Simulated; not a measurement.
# FeBiO₃: geometry relaxation (part 1 of 2)

FeBiO₃ (10 atoms in the cell), computed with DFT PBE+U, scalar-relativistic, plane waves, PAW, Ueff = 4 eV on Fe d, spin-polarised.

The structure derives from an entry of the Crystallography Open Database. Figures and captions count atoms from 1; the log counts them from 0 in places.

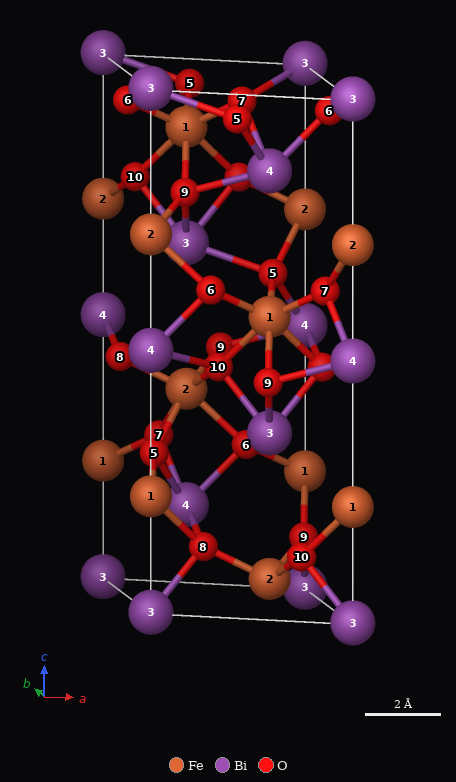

*The input geometry (ball-and-stick view of the cell 3 times as large as that of the calculation, set on its symmetry axes, seen slightly off an axis; atoms are numbered from 1 in the order of the input).*

## Input file
```yaml
crystal:
  lattice:
    - [2.8281856564, 1.63285375, 4.752431262]
    - [-2.8281856564, 1.63285375, 4.752431262]
    - [0.0, -3.2657075001, 4.752431262]
  atoms:
    - { symbol: Fe, position: [0.2244152599, 0.2244152599, 0.2244152599], spin: 4.28 }
    - { symbol: Fe, position: [0.7244152599, 0.7244152599, 0.7244152599], spin: 4.28 }
    - { symbol: Bi, position: [0.0031446187, 0.0031446187, 0.0031446187] }
    - { symbol: Bi, position: [0.5031446187, 0.5031446187, 0.5031446187] }
    - { symbol: O, position: [0.3847919463, 0.5374961051, 0.9342520702] }
    - { symbol: O, position: [0.9342520702, 0.3847919463, 0.5374961051] }
    - { symbol: O, position: [0.5374961051, 0.9342520702, 0.3847919463] }
    - { symbol: O, position: [0.4342520702, 0.0374961051, 0.8847919463] }
    - { symbol: O, position: [0.0374961051, 0.8847919463, 0.4342520702] }
    - { symbol: O, position: [0.8847919463, 0.4342520702, 0.0374961051] }
basis:
  ecutwfc: 420
  ecutrho_ratio: 4
kpoints:
  mp_grid: { grid: [4, 4, 4] }
hamiltonian:
  xc: pbe
  hubbard: { sites: [{ species: Fe, l: d, u_eff: 4.0 }] }
scf:
  occupations: { method: gaussian, width: 0.05 }
  lower_state_search: "off"
output:
  forces: true
  stress: true
  eigenvalues: true
  populations: true
magnetization:
  spin_polarized: true
relax:
  f_tol: 0.001
  max_steps: 40
checkpoint:
  read: start.run
  write: ck
  compress: false
  write_wavefunctions: false
  write_every: 100000
```

Run on 8 threads of Arm Neoverse V1, 24 GiB of memory available, shared host.

Launch command:
```bash
dft run input.yaml --threads 8 --pin off --max-ram 22528MiB --backend cpu --events-out ev --progress --plain --runs-dir out
```

## Log
```
Warning: checkpoint.read: spin seed differs: saved 58311c4a1f5e…, current 4c883d43a85c…; the loaded state replaces the seed-built initial guess (but the starting_ns of a DFT+U solve that opens without the state's occupation matrices), so the run may converge into the producing seed's basin, or, where the symmetry group that follows from this deck's starting moments and starting_ns does not hold the saved magnetisation, lose that magnetisation at its first build. Where atoms have moved since the state was saved, this difference can also decide whether moments are moved with them. A self-consistent run of this deck without the state starts from its starting moments and, under a DFT+U term, its starting_ns
Fe: projections on atomic orbitals take those of the free atom [Ne] 3s2 3p6 3d6 4s2, of charge +0.00 (hamiltonian.pseudopotentials.projection_atoms); the dataset's partial waves leave at most 1.1e-6 of an orbital's norm unspanned inside its sphere
Bi: projections on atomic orbitals take those of the free atom [Xe 4f14] 5d10 6s2 6p3, of charge +0.00 (hamiltonian.pseudopotentials.projection_atoms); the dataset's partial waves leave at most 4.7e-5 of an orbital's norm unspanned inside its sphere
O: projections on atomic orbitals take those of the free atom [He] 2s2 2p4, of charge +0.00 (hamiltonian.pseudopotentials.projection_atoms); the dataset's partial waves leave at most 1.9e-8 of an orbital's norm unspanned inside its sphere
Engine: dft, aarch64-unknown-linux-gnu
Pseudopotentials: kind: paw
Pseudopotential: Fe, paw, valence charge 16, recommended cutoff 420 eV (normal), Fe.paw
Pseudopotential: Bi, paw, valence charge 15, recommended cutoff 420 eV (normal), Bi.paw
Pseudopotential: O, paw, valence charge 6, recommended cutoff 420 eV (normal), O.paw
Functional definition: PBE
  parameter kappa = 0.804
  parameter beta = 0.06672455060314922
  exchange = pbe_x(kappa = kappa, mu = beta*pi^2/3)
  correlation = pbe_c(beta = beta)
Crystal: 10 atoms, lattice volume = 131.681 Å³
Basis set: ecut = 420 eV, 2607 PW (Γ), exchange–correlation on 80×80×80 points (8 copies of the dense FFT grid, shifted against one another)
Bands: 64, of which v1, the nominal top of the filled ones, is band 49 counted from 1 (48 counted from 0)
Symmetry: 6 space group operations
Space group: R3c (ITA 161), of the structure as read, at distance tolerance 5.1e-5 Å
Magnetic group: BNS 161.69 (UNI 1299), of the structure as read, at distance tolerance 5.1e-5 Å
k-points: 13 of 64 (time reversal used)
Non-local potential: Fe, projectors of the file, l = 0: 3, l = 1: 2, l = 2: 3, l = 3: 1
Non-local potential: Bi, projectors of the file, l = 0: 2, l = 1: 2, l = 2: 2, l = 3: 2
Non-local potential: O, projectors of the file, l = 0: 2, l = 1: 2, l = 2: 1
PAW form: soft (Blöchl's): semilocal exchange-correlation on the pseudo side does not see the compensation charge
PAW one-centre angular grid: Fe, 590 points (default); XC on 64 Gauss nodes
PAW one-centre angular grid: Bi, 590 points (default); XC on 64 Gauss nodes
PAW one-centre angular grid: O, 110 points (default); XC on 64 Gauss nodes
Initial density: read from a saved state, or passed on in memory by an earlier SCF of this step, an earlier step, the calling program or the single point that the run made first
Stability of the state it starts from, as read at its close in the collinear treatment: not read, because at the end of the SCF the Hubbard occupations were still held fixed (held_rows); its run was given moments
Starting moments: Σ|m| = 8.56 μB on 2 of 10 sites; this step starts from the density that it was given
Initial wavefunctions: pseudopotential atomic-orbital guess
Functional: x = pbe(κ = 0.804, μ = 0.2195149727645171), c = pbe(β = 0.06672455060314922)
iter 1 solved again at ethr=4.88e-8 eV; its pass at ethr=3.10e-3 eV (dr2=4.79e-5 eV) is discarded
SCF iter   1: F=—  HF=-37152.264616 eV  |F-HF|=—  |Δ(HF+E_count)|=         —  Δρ=5.02e-7 (↑3.16e-7 ↓5.02e-7)  dr2=5.24e-10  dr2_m=6.62e-11  M=10.000 μB ∫|m|=10.013 μB  β_m=0.30  ethr=4.88e-8  ⟨swp⟩=4.2  Hψ=11372  notcnv=0
eigensolver tolerance schedule: the retry pair's looser diagonalisation over-reported the residual by 91267.22 of it (diagonalisation noise at an unbounded share of the residual, at the tolerance the schedule requests for it); recorded, not acted on — ethr = c·dr2/N_el stays at c = 1.0e-1
preconditioner: auto → Resta (q_TF=auto, 2.597 Å⁻¹)  ε∞=4.5  [insulator: Δε(μ)=1.390 eV  Ē_g=15.646 eV  σ=0.050 eV  W_gap=1.00  n_scr=44 (ndim 8)  ℏωp=29.3 eV  f_vac=0.010  D(μ)=0.00/eV (n_scr^D=0)  ε∞_Penn≈4.5]
spin=Collinear: Resta preconditioning applied to the charge; magnetization (m = ρ↑ − ρ↓) channel mixes plain (no charge-response kernel on spin).
SCF iter   2: F=-37152.264616 eV  HF=-37152.264616 eV  |F-HF|=2.40e-10  |Δ(HF+E_count)|=   2.00e-8  Δρ=3.50e-7 (↑1.87e-7 ↓3.50e-7)  dr2=2.83e-10  dr2_m=1.87e-11  M=10.000 μB ∫|m|=10.013 μB  ethr=1.00e-12  ⟨swp⟩=8.1  Hψ=7035  notcnv=0
SCF 1 converged in 2 iterations: F = -37152.264616 eV  dr2 = 2.83e-10
  greatest PAW one-centre occupation: 1.002 electrons in one spin orbital (limit 2), on the Fe atom at site 0 (counted from 0), in its partial waves of l = 1
relax step   1: F+E_penalty+E_count = -37152.26461582 eV  Δ(F+E_penalty+E_count) = +0.000e0 eV  max|allowed force component| = 5.505e-3 eV/Å  Δτ_max = 0.0000 Å  (2 SCF iters, dr2 threshold 1.00e-7 eV, accepted)
Initial density: handed on by an earlier stage of this run
Initial wavefunctions: those handed on with the density
iter 1 solved again at ethr=7.68e-10 eV; its pass at ethr=3.10e-3 eV (dr2=7.53e-7 eV) is discarded
SCF iter   1: F=—  HF=-37152.264620 eV  |F-HF|=—  |Δ(HF+E_count)|=         —  Δρ=1.66e-5 (↑1.47e-5 ↓1.66e-5)  dr2=7.88e-7  dr2_m=6.25e-8  M=10.000 μB ∫|m|=10.013 μB  β_m=0.30  ethr=7.68e-10  ⟨swp⟩=2.8  Hψ=4922  notcnv=0
preconditioner: auto → Resta (q_TF=auto, 2.597 Å⁻¹)  ε∞=4.5  [insulator: Δε(μ)=1.389 eV  Ē_g=15.646 eV  σ=0.050 eV  W_gap=1.00  n_scr=44 (ndim 8)  ℏωp=29.3 eV  f_vac=0.010  D(μ)=0.00/eV (n_scr^D=0)  ε∞_Penn≈4.5]
spin=Collinear: Resta preconditioning applied to the charge; magnetization (m = ρ↑ − ρ↓) channel mixes plain (no charge-response kernel on spin).
SCF iter   2: F=—  HF=-37152.264620 eV  |F-HF|=—  |Δ(HF+E_count)|=   7.69e-8  Δρ=1.15e-5 (↑1.03e-5 ↓1.15e-5)  dr2=3.39e-7  dr2_m=3.70e-8  M=10.000 μB ∫|m|=10.013 μB  β_m=0.53  ethr=7.68e-10  ⟨swp⟩=1.0  Hψ=1506  notcnv=0
SCF iter   3: F=—  HF=-37152.264620 eV  |F-HF|=—  |Δ(HF+E_count)|=   2.24e-8  Δρ=5.45e-6 (↑4.82e-6 ↓5.45e-6)  dr2=1.00e-7  dr2_m=4.50e-9  M=10.000 μB ∫|m|=10.013 μB  β_m=0.49  ethr=3.46e-10  ⟨swp⟩=2.1  Hψ=2433  notcnv=0
SCF iter   4: F=—  HF=-37152.264620 eV  |F-HF|=—  |Δ(HF+E_count)|=   9.21e-9  Δρ=2.04e-6 (↑1.11e-6 ↓2.04e-6)  dr2=8.63e-9  dr2_m=1.41e-9  M=10.000 μB ∫|m|=10.013 μB  β_m=0.69  ethr=1.02e-10  ⟨swp⟩=2.3  Hψ=2318  notcnv=0
SCF iter   5: F=-37152.264620 eV  HF=-37152.264620 eV  |F-HF|=1.67e-10  |Δ(HF+E_count)|=  4.51e-10  Δρ=2.65e-7 (↑2.65e-7 ↓2.47e-7)  dr2=2.17e-10  dr2_m=1.45e-11  M=10.000 μB ∫|m|=10.013 μB  ethr=1.93e-12  ⟨swp⟩=6.4  Hψ=7021  notcnv=0
SCF 2 converged in 5 iterations: F = -37152.264620 eV  dr2 = 2.17e-10
  greatest PAW one-centre occupation: 1.002 electrons in one spin orbital (limit 2), on the Fe atom at site 1 (counted from 0), in its partial waves of l = 1
relax step   2: F+E_penalty+E_count = -37152.26461994 eV  Δ(F+E_penalty+E_count) = -4.119e-6 eV  max|allowed force component| = 2.265e-3 eV/Å  Δτ_max = 0.0004 Å  (5 SCF iters, accepted)
SCF iter   1: F=—  HF=-37152.264621 eV  |F-HF|=—  |Δ(HF+E_count)|=         —  Δρ=1.89e-5 (↑1.46e-5 ↓1.89e-5)  dr2=3.27e-7  dr2_m=1.57e-7  M=10.000 μB ∫|m|=10.013 μB  β_m=0.30  ethr=4.95e-9  ⟨swp⟩=2.0  Hψ=2938  notcnv=0
spin=Collinear: Resta preconditioning applied to the charge; magnetization (m = ρ↑ − ρ↓) channel mixes plain (no charge-response kernel on spin).
SCF iter   2: F=—  HF=-37152.264621 eV  |F-HF|=—  |Δ(HF+E_count)|=   6.29e-8  Δρ=1.35e-5 (↑1.05e-5 ↓1.35e-5)  dr2=1.57e-7  dr2_m=8.47e-8  M=10.000 μB ∫|m|=10.013 μB  β_m=0.61  ethr=3.34e-10  ⟨swp⟩=1.0  Hψ=1924  notcnv=0
SCF iter   3: F=—  HF=-37152.264621 eV  |F-HF|=—  |Δ(HF+E_count)|=   9.23e-8  Δρ=6.71e-6 (↑3.89e-6 ↓6.71e-6)  dr2=1.03e-7  dr2_m=6.53e-9  M=10.000 μB ∫|m|=10.013 μB  β_m=0.51  ethr=1.60e-10  ⟨swp⟩=2.0  Hψ=2210  notcnv=0
SCF iter   4: F=—  HF=-37152.264621 eV  |F-HF|=—  |Δ(HF+E_count)|=   1.23e-8  Δρ=1.12e-6 (↑7.32e-7 ↓1.12e-6)  dr2=2.58e-9  dr2_m=2.57e-10  M=10.000 μB ∫|m|=10.013 μB  β_m=0.65  ethr=1.05e-10  ⟨swp⟩=2.3  Hψ=2308  notcnv=0
SCF iter   5: F=-37152.264621 eV  HF=-37152.264621 eV  |F-HF|=8.73e-11  |Δ(HF+E_count)|=  9.82e-10  Δρ=3.58e-7 (↑3.19e-7 ↓3.58e-7)  dr2=3.80e-10  dr2_m=2.46e-11  M=10.000 μB ∫|m|=10.013 μB  ethr=1.02e-12  ⟨swp⟩=7.0  Hψ=5817  notcnv=0
SCF 3 converged in 5 iterations: F = -37152.264621 eV  dr2 = 3.80e-10
relax step   3: F+E_penalty+E_count = -37152.26462131 eV  Δ(F+E_penalty+E_count) = -1.366e-6 eV  max|allowed force component| = 1.439e-3 eV/Å  Δτ_max = 0.0002 Å  (5 SCF iters, accepted)
SCF iter   1: F=—  HF=-37152.264622 eV  |F-HF|=—  |Δ(HF+E_count)|=         —  Δρ=1.02e-5 (↑7.07e-6 ↓1.02e-5)  dr2=1.24e-7  dr2_m=3.09e-8  M=10.000 μB ∫|m|=10.013 μB  β_m=0.30  ethr=1.27e-9  ⟨swp⟩=2.7  Hψ=3556  notcnv=0
spin=Collinear: Resta preconditioning applied to the charge; magnetization (m = ρ↑ − ρ↓) channel mixes plain (no charge-response kernel on spin).
SCF iter   2: F=—  HF=-37152.264622 eV  |F-HF|=—  |Δ(HF+E_count)|=   8.67e-9  Δρ=7.37e-6 (↑5.07e-6 ↓7.37e-6)  dr2=6.48e-8  dr2_m=1.73e-8  M=10.000 μB ∫|m|=10.013 μB  β_m=0.65  ethr=1.26e-10  ⟨swp⟩=1.0  Hψ=1925  notcnv=0
SCF iter   3: F=—  HF=-37152.264622 eV  |F-HF|=—  |Δ(HF+E_count)|=   1.93e-8  Δρ=3.23e-6 (↑1.56e-6 ↓3.23e-6)  dr2=2.21e-8  dr2_m=1.37e-9  M=10.000 μB ∫|m|=10.013 μB  β_m=0.55  ethr=6.62e-11  ⟨swp⟩=2.5  Hψ=2618  notcnv=0
SCF iter   4: F=—  HF=-37152.264622 eV  |F-HF|=—  |Δ(HF+E_count)|=   2.62e-9  Δρ=6.04e-7 (↑4.93e-7 ↓6.04e-7)  dr2=1.13e-9  dr2_m=3.84e-11  M=10.000 μB ∫|m|=10.013 μB  β_m=0.56  ethr=2.26e-11  ⟨swp⟩=2.0  Hψ=2092  notcnv=0
SCF iter   5: F=-37152.264622 eV  HF=-37152.264622 eV  |F-HF|=7.28e-11  |Δ(HF+E_count)|=  1.96e-10  Δρ=3.67e-7 (↑2.16e-7 ↓3.67e-7)  dr2=2.01e-10  dr2_m=3.51e-11  M=10.000 μB ∫|m|=10.013 μB  ethr=1.02e-12  ⟨swp⟩=6.0  Hψ=5139  notcnv=0
SCF 4 converged in 5 iterations: F = -37152.264622 eV  dr2 = 2.01e-10
relax step   4: F+E_penalty+E_count = -37152.26462197 eV  Δ(F+E_penalty+E_count) = -6.655e-7 eV  max|allowed force component| = 1.161e-3 eV/Å  Δτ_max = 0.0001 Å  (5 SCF iters, accepted)
SCF iter   1: F=—  HF=-37152.264622 eV  |F-HF|=—  |Δ(HF+E_count)|=         —  Δρ=1.19e-5 (↑7.32e-6 ↓1.19e-5)  dr2=1.69e-7  dr2_m=5.62e-8  M=10.000 μB ∫|m|=10.013 μB  β_m=0.30  ethr=1.08e-9  ⟨swp⟩=2.0  Hψ=2938  notcnv=0
spin=Collinear: Resta preconditioning applied to the charge; magnetization (m = ρ↑ − ρ↓) channel mixes plain (no charge-response kernel on spin).
SCF iter   2: F=—  HF=-37152.264622 eV  |F-HF|=—  |Δ(HF+E_count)|=   5.31e-9  Δρ=8.53e-6 (↑5.30e-6 ↓8.53e-6)  dr2=8.42e-8  dr2_m=2.94e-8  M=10.000 μB ∫|m|=10.013 μB  β_m=0.65  ethr=1.72e-10  ⟨swp⟩=1.0  Hψ=1924  notcnv=0
SCF iter   3: F=—  HF=-37152.264622 eV  |F-HF|=—  |Δ(HF+E_count)|=   1.35e-8  Δρ=2.20e-6 (↑1.32e-6 ↓2.20e-6)  dr2=1.18e-8  dr2_m=6.49e-10  M=10.000 μB ∫|m|=10.013 μB  β_m=0.58  ethr=8.59e-11  ⟨swp⟩=2.1  Hψ=2173  notcnv=0
SCF iter   4: F=—  HF=-37152.264622 eV  |F-HF|=—  |Δ(HF+E_count)|=   1.16e-9  Δρ=1.30e-6 (↑4.42e-7 ↓1.30e-6)  dr2=2.83e-9  dr2_m=3.60e-10  M=10.000 μB ∫|m|=10.013 μB  β_m=0.54  ethr=1.21e-11  ⟨swp⟩=2.0  Hψ=2650  notcnv=0
SCF iter   5: F=-37152.264622 eV  HF=-37152.264622 eV  |F-HF|=7.28e-12  |Δ(HF+E_count)|=  1.16e-10  Δρ=4.53e-7 (↑2.35e-7 ↓4.53e-7)  dr2=3.12e-10  dr2_m=6.35e-11  M=10.000 μB ∫|m|=10.013 μB  ethr=1.02e-12  ⟨swp⟩=5.8  Hψ=5089  notcnv=0
SCF 5 converged in 5 iterations: F = -37152.264622 eV  dr2 = 3.12e-10
relax step   5: F+E_penalty+E_count = -37152.26462232 eV  Δ(F+E_penalty+E_count) = -3.461e-7 eV  max|allowed force component| = 3.148e-4 eV/Å  Δτ_max = 0.0001 Å  (5 SCF iters, accepted)
```

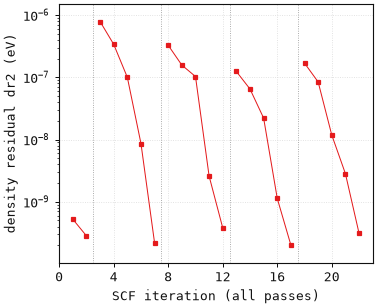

*Convergence of the self-consistent field: density residual dr2 against the SCF iteration. The dotted lines part the SCF passes of the relaxation: geometry steps, rejected trials and re-solves on a re-selected basis.*

The 5 passes take 2 to 5 iterations each, 22 in all.

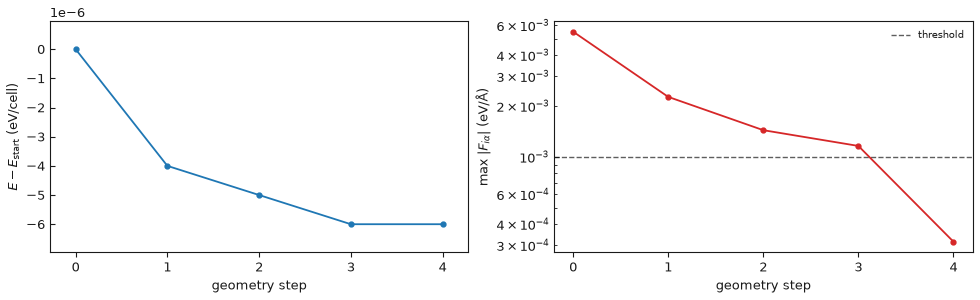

*Progress of the relaxation, step by step (the first geometry is step 0 here and step 1 in the log).*

After 4 geometry steps the energy has fallen by next to nothing (0.0 meV per cell of the calculation). Largest force component: 0.0055 eV/Å at the start, 0.00032 eV/Å at the end. The atoms keep their places (all moves are under 0.005 Å). The lattice vectors keep their values. The space group stays R3c (No. 161). (Atoms are counted from 1 in the order of the input.)

```
SCF converged after 5 iterations
Magnetization: 10.0000 μB (54.0000 up, 44.0000 down)
Absolute magnetization: 10.0125 μB (∫|ρ↑−ρ↓|, with the PAW one-centre terms)
Spin contamination: 0.0106 ħ² per cell (⟨S²⟩ above its minimum at these occupations)
Per-site moments (μB) at R_I (Å): [(3.891386756532985, 0.8153224133773904), (3.8913867565329845, 0.8153224133773908), (0.00937625523527526, 0.9495174747737949), (0.00937625523527579, 0.9495174747737939), (0.2065158158491734, 0.8153224133773912), (0.2065158158491732, 0.8153224133773904), (0.2065158158491732, 0.8153224133773906), (0.2065158158491734, 0.8153224133773911), (0.206515815849173, 0.8153224133773908), (0.20651581584917333, 0.815322413377391)]
Free energy (F): -37152.264622 eV
Harris-Foulkes:  -37152.264622 eV  (|F-HF|=7.28e-12)
Internal energy: -37152.264622 eV  (E = F + TS)
E sigma→0 (E₀):  -37152.264622 eV
Fermi energy:    11.070098 eV
```

Timing: the PBE+U relaxation behind this (10 atoms in its input) took 16 s (wall time) on 8 threads of Arm Neoverse V1. The machine was shared, and the program was a development build.
